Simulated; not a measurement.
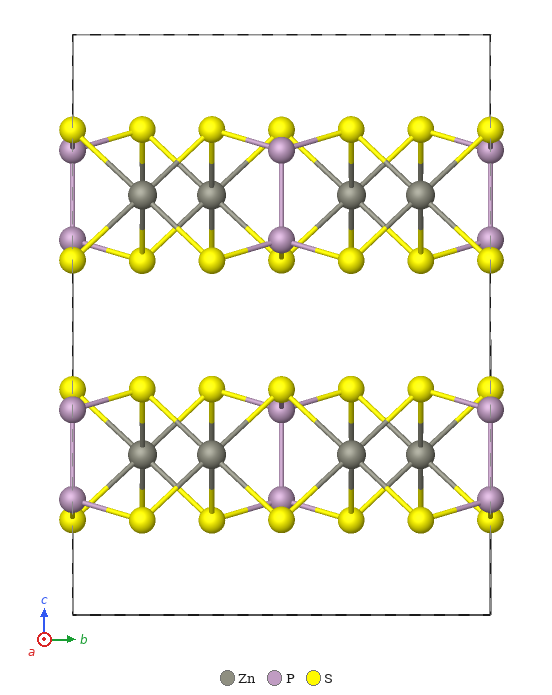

Structure drawing (ball-and-stick), viewed along the a axis. One conventional unit cell is drawn solid; the view covers 2×1×1 cells.

Cell dimensions are a = 5.93 Å, b = 10.27 Å, c = 14.40 Å, α = 90.00°, β = 98.04°, γ = 90.00°.

The composition is ZnPS$_{3}$.

Lattice type?

Answer. Base-centred monoclinic.

What does the coordination shell of P look like?

Answer. Each P has three S and one P in a distorted tetrahedral arrangement (about 2.0 Å to S, 2.2 Å to P).

What lies around Zn?

Answer. Six S in a distorted octahedral arrangement at about 2.5 Å.

How far does the bonding extend?

Answer. The contacts within bonding distance build ZnPS3 layers parallel to (001).

Origin of the cell: a structure listed in the Materials Project. The crystal was then opened or pressed together across a cut. It was run through an electronic-structure code as a DFT input.

Run time: the PBE+D3(BJ) single point behind this (20 atoms in its input) took 19 s (wall time) on 2 threads of Intel Xeon Platinum 8581C (Emerald Rapids), with a peak memory of 1.2 GiB. The host was shared, and the program was a development build.
